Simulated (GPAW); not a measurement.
System: TiRh (space group Pm-3m).

How it was computed, with GPAW 26.7.0: PAW DFT in plane waves, on a grid or in atomic orbitals, no spin polarisation; energies at scaled volumes of the given cell, shape and fractions fixed, counted from the fit's minimum, third-order Birch-Murnaghan fit. All runs: no spin polarisation.

```
       setting        value
        k mesh        9×9×9
   occupations  Fermi–Dirac
smearing width      0.05 eV
   wave cutoff       600 eV
```

Settings that differ: PBEsol: potentials PAW-data-sets-made-by gpaw-setup-for-the-functional; LDA: potentials GPAW-PAW-data-sets-(gpaw-data-1.2.1).

Describe the result: the energy against volume, with one curve for each functional. The cases: PBEsol; LDA.

The fitted equilibrium volumes, smallest first, are LDA 14.211, PBEsol 14.597 Å³/atom. The fitted bulk moduli, smallest first, are PBEsol 206.2, LDA 222.1 GPa.

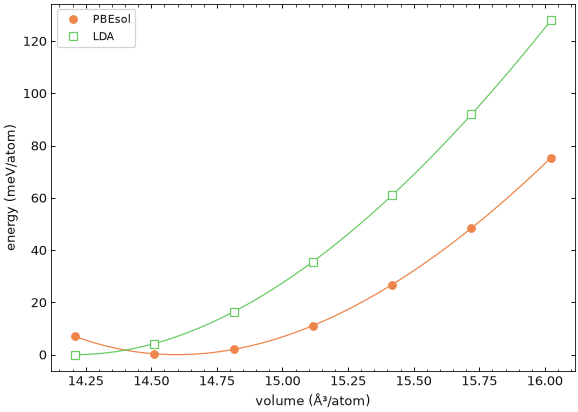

Limits of the calculation: the fit and the printed pressures may not fully agree, or the minimum may lie near the end of the range (LDA).

Wall time of the runs with 2 atoms in the input: LDA equation of state, 2 min; PBEsol equation of state, 2 min. They ran on one thread of Arm Neoverse V2. This isn't a like-for-like benchmark. The hosts were shared with other jobs.
